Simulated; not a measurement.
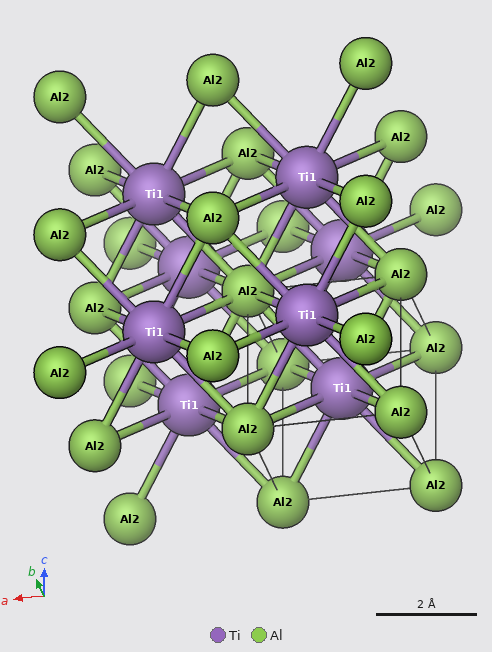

This is solid TiAl (set up in Pm-3m). The picture is a ball-and-stick view of the cell of the calculation, repeated 2 × 2 × 2 with one cell outlined, seen from a free direction.

The calculation used DFT PBEsol, scalar-relativistic, plane waves, PAW. (plane-wave cutoff 420 eV; k-point mesh 14 × 14 × 14; occupations gaussian; smearing width 0.1 eV; no spin polarisation)

The variant: All lengths are scaled by +1.0 % (volume +3.0 %), the atoms keeping their fractional coordinates. No relaxation follows.

The input:
```yaml
crystal:
  lattice:
    - [3.1875479108, 0.0, 0.0]
    - [0.0, 3.1875479108, 0.0]
    - [0.0, 0.0, 3.1875479108]
  atoms:
    - { symbol: Ti, position: [0.5, 0.5, 0.5] }
    - { symbol: Al, position: [0.0, 0.0, 0.0] }
basis:
  ecutwfc: 420
kpoints:
  mp_grid: { grid: [14, 14, 14] }
hamiltonian:
  xc: pbesol
scf:
  occupations: { method: gaussian, width: 0.1 }
output:
  forces: true
  stress: true
  eigenvalues: true
```

Run as
```bash
dft run input.yaml --threads 1 --pin off --max-ram 2560MiB --backend cpu --events-out ev --progress --plain --runs-dir out
```

What is the effect?

Answer. It costs 5.2 meV per atom. Pressure: 0.0 GPa before, −3.3 GPa after. All forces vanish by symmetry. It is metallic before and after. Among the bonded contacts that change: Al–Ti 2.733 → 2.760 Å. The space group stays Pm-3m (No. 221).

Timing: of two timed runs behind this (PBEsol single point; inputs of 2 atoms), the shorter needed 2.3 s of wall time and the longer 15 s, on one thread of Arm Neoverse V2. The hosts were shared with other jobs. The program was a development build.
